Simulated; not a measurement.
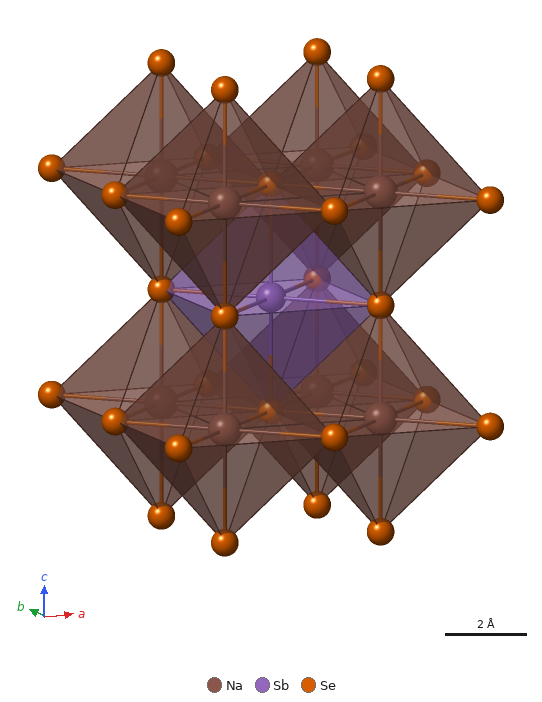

Figure 1. The input geometry (polyhedral view of the cell of the calculation, seen slightly off an axis; polyhedra are completed across the faces of the cell).

**Single-point calculation of NaSbSe₂**

- system: NaSbSe₂ (4 atoms in the cell)
- method: DFT PBE, scalar-relativistic, plane waves, PAW, no spin polarisation

The structure derives from a Materials Project entry.

### Input file
```yaml
crystal:
  lattice:
    - [4.181399, 0.0, 0.0]
    - [0.0, 4.181399, 0.0]
    - [0.0, 0.0, 5.714579]
  atoms:
    - { symbol: Na, position: [0.0, 0.0, 0.0] }
    - { symbol: Sb, position: [0.5, 0.5, 0.5] }
    - { symbol: Se, position: [0.0, 0.0, 0.5] }
    - { symbol: Se, position: [0.5, 0.5, 0.0] }
basis:
  ecutwfc: 420
  fft_grid_basis: typed
kpoints:
  mp_grid: { grid: [8, 8, 6] }
hamiltonian:
  xc: pbe
scf:
  occupations: { method: gaussian, width: 0.05 }
output:
  forces: true
  stress: true
  eigenvalues: true
  bader: true
  write_density: true
  volumetric_format: npy
  elf: true
```

Run on 1 thread of Intel Xeon (Granite Rapids), 64 GiB of memory available, shared host.

Command:
```bash
dft run input.yaml --threads 1 --pin off --max-ram 2560MiB --backend cpu --events-out ev --progress --plain --runs-dir out
```

### The program's output
```
Engine: dft, x86_64-unknown-linux-gnu
Pseudopotentials: kind: paw
Pseudopotential: Na, paw, valence charge 9, recommended cutoff 420 eV (normal), Na.paw
Pseudopotential: Sb, paw, valence charge 15, recommended cutoff 420 eV (normal), Sb.paw
Pseudopotential: Se, paw, valence charge 16, recommended cutoff 420 eV (normal), Se.paw
Functional definition: PBE
  parameter kappa = 0.804
  parameter beta = 0.06672455060314922
  exchange = pbe_x(kappa = kappa, mu = beta*pi^2/3)
  correlation = pbe_c(beta = beta)
Crystal: 4 atoms, lattice volume = 99.914 Å³
Basis set: ecut = 420 eV, 1939 PW (Γ), exchange–correlation on 60×60×80 points (8 copies of the dense FFT grid, shifted against one another)
Bands: 34, of which v1, the nominal top of the filled ones, is band 28 counted from 1 (27 counted from 0)
Symmetry: 16 space group operations
Space group: P4/mmm (ITA 123), of the structure as read, at distance tolerance 4.6e-5 Å
k-points: 60 of 384
Non-local potential: Na, projectors of the file, l = 0: 3, l = 1: 2, l = 2: 1
Non-local potential: Sb, projectors of the file, l = 0: 2, l = 1: 2, l = 2: 2, l = 3: 2
Non-local potential: Se, projectors of the file, l = 0: 2, l = 1: 2, l = 2: 3, l = 3: 1
PAW form: soft (Blöchl's): semilocal exchange-correlation on the pseudo side does not see the compensation charge
PAW one-centre angular grid: Na, 110 points (default); XC on 64 Gauss nodes
PAW one-centre angular grid: Sb, 590 points (default); XC on 64 Gauss nodes
PAW one-centre angular grid: Se, 590 points (default); XC on 64 Gauss nodes
Initial density: superposition of atomic densities (neutral atoms: chi_scale 0, normalization atom), corrected by the library's trained network
Initial wavefunctions: pseudopotential atomic-orbital guess
Functional: x = pbe(κ = 0.804, μ = 0.2195149727645171), c = pbe(β = 0.06672455060314922)
SCF iter   1: F=—  HF=-18911.244063 eV  |F-HF|=—  |Δ(HF+E_count)|=         —  Δρ=2.99e-3  dr2=2.70e-2  ethr=1.77e-3  ⟨swp⟩=7.5  Hψ=8720  notcnv=0  defer=2
preconditioner: auto → Kerker (q_TF=auto, 2.477 Å⁻¹)  [metal: Δε(μ)=0.037 eV  Ē_g=9.563 eV  σ=0.050 eV  W_gap=0.38  n_scr=28 (ndim 8)  ℏωp=15.8 eV  f_vac=0.025  D(μ)=0.64/eV (n_scr^D=0)]
SCF iter   2: F=—  HF=-18911.238661 eV  |F-HF|=—  |Δ(HF+E_count)|=   5.40e-3  Δρ=1.60e-3  dr2=8.22e-3  ethr=4.83e-5  ⟨swp⟩=1.7  Hψ=2729  notcnv=0  defer=23
preconditioner: auto → LDOS  [metal: Δε(μ)=0.038 eV  Ē_g=9.558 eV  σ=0.050 eV  W_gap=0.39  n_scr=28 (ndim 8)  ℏωp=15.8 eV  f_vac=0.024  D(μ)=0.83/eV (n_scr^D=2)  β→1.0]
SCF iter   3: F=—  HF=-18911.237428 eV  |F-HF|=—  |Δ(HF+E_count)|=   1.23e-3  Δρ=7.26e-4  dr2=4.44e-4  ethr=1.47e-5  ⟨swp⟩=2.0  Hψ=3512  notcnv=0  defer=23
SCF iter   4: F=—  HF=-18911.236782 eV  |F-HF|=—  |Δ(HF+E_count)|=   6.45e-4  Δρ=2.25e-4  dr2=4.83e-5  ethr=7.92e-7  ⟨swp⟩=2.0  Hψ=3640  notcnv=0  defer=23
SCF iter   5: F=—  HF=-18911.236824 eV  |F-HF|=—  |Δ(HF+E_count)|=   4.17e-5  Δρ=1.31e-4  dr2=1.01e-5  ethr=8.62e-8  ⟨swp⟩=2.0  Hψ=3644  notcnv=0  defer=24
SCF iter   6: F=—  HF=-18911.236817 eV  |F-HF|=—  |Δ(HF+E_count)|=   6.74e-6  Δρ=2.60e-5  dr2=4.82e-7  ethr=1.80e-8  ⟨swp⟩=2.0  Hψ=3504  notcnv=0  defer=24
SCF iter   7: F=-18911.236817 eV  HF=-18911.236817 eV  |F-HF|=4.21e-8  |Δ(HF+E_count)|=   2.08e-7  Δρ=6.26e-6  dr2=3.96e-8  ethr=1.79e-10  ⟨swp⟩=10.0  Hψ=9667  notcnv=0
SCF 1 converged in 7 iterations: F = -18911.236817 eV  dr2 = 3.96e-8
  greatest PAW one-centre occupation: 1.000 electrons in one spin orbital (limit 2), on the Se atom at site 2 (counted from 0), in its partial waves of l = 2
```

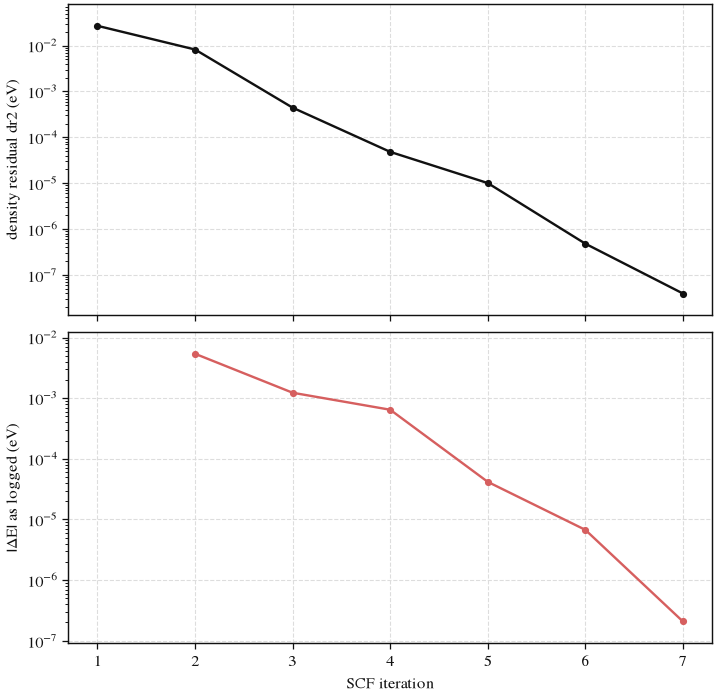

Figure 2. Convergence of the self-consistent field: density residual dr2 and size of the energy change against the SCF iteration. The residual falls at every step.

```
SCF converged after 7 iterations
Free energy (F): -18911.236817 eV
Harris-Foulkes:  -18911.236817 eV  (|F-HF|=4.21e-8)
Internal energy: -18911.235602 eV  (E = F + TS)
E sigma→0 (E₀):  -18911.236210 eV
Entropy (-TS):   -0.001215 eV (-0.304 meV/atom)
Fermi energy:    7.182690 eV
--- Per-component energies (eV) ---
  E_band       = -1154.328903
  E_kinetic    = 563.559803
  E_local      = -7667.945105  (includes V_loc(G=0)·N_el)
  E_nonlocal   = -715.176029
  E_hartree    = 3550.824494
  E_xc         = -386.117140
  E_vxc        = -342.948961  (∫ρ·V_xc dr)
  E_paw        = -8659.489949  (= ΣΔE_a)
  E_vpaw       = -93.455767  (= ΣTr[D̂ρ^β])
  E_aug_tail   = -0.001219  (compensation charges beyond the density's cutoff)
  E_ewald      = -5596.890459
  E_smearing   = -0.001215  (= −TS)
  E_closure    = -0.000000  (closes the sum)
  Σ components = -18911.236817   (vs F -18911.236817, Δ=0.00e0)
--- Forces (eV/Å), atoms counted from 1 ---
  atom   1  Na    -0.00000000     0.00000000     0.00000000
  atom   2  Sb     0.00000000     0.00000000     0.00000000
  atom   3  Se     0.00000000     0.00000000     0.00000000
  atom   4  Se     0.00000000     0.00000000     0.00000000
  max |Σ_I F_I| component: 1.06e-28 eV/Å
--- Stress (GPa, compression-positive) ---
        0.169945       0.000000       0.000000
        0.000000       0.169945       0.000000
        0.000000       0.000000      -0.354284
  P = ⅓ Tr σ = -0.0048 GPa (-0.048 kbar)
--- Band table (eV; the first three rows and the last of 60) ---
  k-point 0: bands = ["-43.3638", "-40.1499", "-40.1484", "-40.0069", "-40.0069", "-39.9633", "-39.1690", "-39.1166", "-39.1166", "-38.9750", "-38.9722", "-22.3157", "-22.3064", "-22.2749", "-22.2749", "-22.2730", "-15.3121", "-15.2794", "-15.2794", "-6.3049", "-4.2741", "0.0906", "2.4339", "3.8740", "3.8740", "6.2938", "7.0504", "7.0504", "10.8171", "11.1987", "11.1987", "11.2466", "12.9710", "14.1101"]
  k-point 1: bands = ["-43.3638", "-40.1499", "-40.1484", "-40.0069", "-40.0069", "-39.9633", "-39.1690", "-39.1166", "-39.1166", "-38.9750", "-38.9722", "-22.3157", "-22.3064", "-22.2750", "-22.2750", "-22.2730", "-15.3126", "-15.2794", "-15.2794", "-6.2570", "-4.3359", "-0.2044", "3.0205", "3.9034", "3.9034", "6.2454", "6.9763", "6.9763", "10.8922", "11.1020", "11.1020", "11.5260", "11.8683", "14.3773"]
  k-point 2: bands = ["-43.3638", "-40.1499", "-40.1484", "-40.0069", "-40.0069", "-39.9634", "-39.1690", "-39.1166", "-39.1166", "-38.9750", "-38.9722", "-22.3157", "-22.3065", "-22.2750", "-22.2750", "-22.2729", "-15.3135", "-15.2794", "-15.2794", "-6.1492", "-4.4757", "-0.5923", "3.9656", "3.9656", "4.0693", "6.3500", "6.8267", "6.8267", "9.8376", "10.9554", "10.9554", "11.0733", "12.3953", "13.6188"]
  k-point 59: bands = ["-43.3636", "-40.1500", "-40.1482", "-40.0070", "-40.0070", "-39.9633", "-39.1689", "-39.1167", "-39.1167", "-38.9750", "-38.9720", "-22.3124", "-22.3071", "-22.2762", "-22.2762", "-22.2686", "-15.3123", "-15.2858", "-15.2858", "-4.9490", "-4.2243", "-1.8278", "2.1307", "2.1307", "5.3454", "5.3454", "5.3633", "7.1909", "8.0056", "12.1196", "12.1196", "13.9005", "13.9005", "13.9800"]
--- Bader charges: 4 sites ---
  site symbol  charge [e]  shift [e]
     0     Na      0.8247     0.0002
     1     Sb      0.8823     0.0000
     2     Se     -0.7609     0.0001
     3     Se     -0.9460     0.0001
  estimated error of the sums over rays = 2.6e-4 e
```

### Key numbers

```tsv
quantity	value
outcome	converged
space group (tolerance 0.01 Å)	P4/mmm (123)
electrons treated	56
free energy	−18911.2368 eV
Fermi energy	7.183 eV
gap on the k-point mesh	none (metallic)
pressure	0.00 GPa
largest force (length of the vector)	under 0.001 eV/Å
wall time	27 s
peak memory	0.58 GiB
```
